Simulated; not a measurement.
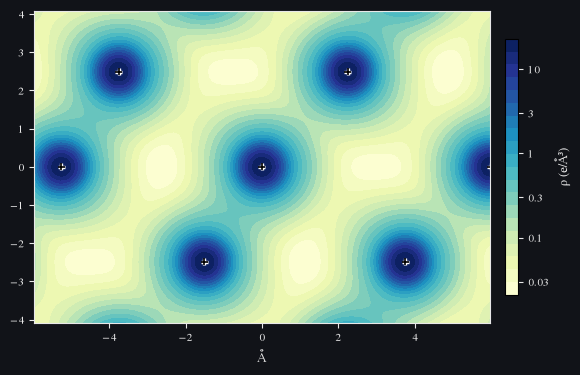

The valence pseudo-density on a plane through atoms (crosses mark nuclei in the plane).

Computed with an electronic-structure code, DFT r2SCAN, scalar-relativistic, plane waves, PAW.

Candidates:
A. Ba, a = 6.47 Å, b = 6.47 Å, c = 6.47 Å, α = 90.00°, β = 90.00°, γ = 90.00°. Space group Fm-3m; started from the fcc prototype, which need not be the ambient phase.
B. YSi$_{2}$, a = 5.61 Å, b = 5.61 Å, c = 7.80 Å, α = 90.00°, β = 110.28°, γ = 90.00°. Space group C2/c; a structure from a database of computed crystals, not necessarily the ambient phase; started from the YSi2 prototype, which need not be the ambient phase.
C. Sb, a = 4.31 Å, b = 4.31 Å, c = 11.25 Å, α = 90.00°, β = 90.00°, γ = 120.00°. Space group R-3m; started from the A7 prototype.

Q: Which candidate gave the map?

A: Candidate C: Sb on the (110) plane of the conventional cell, which holds Sb. Sb–Sb (2.91 Å): ρ is about 0.36 e/Å³ halfway.

Timing: 3 timed runs behind this (r2SCAN single point) took 13 to 18 s of wall time each, on 4 to 8 threads of AMD EPYC (Zen 3) or Arm Neoverse V1. The hosts were shared, so the times are rough. The program was a development build.
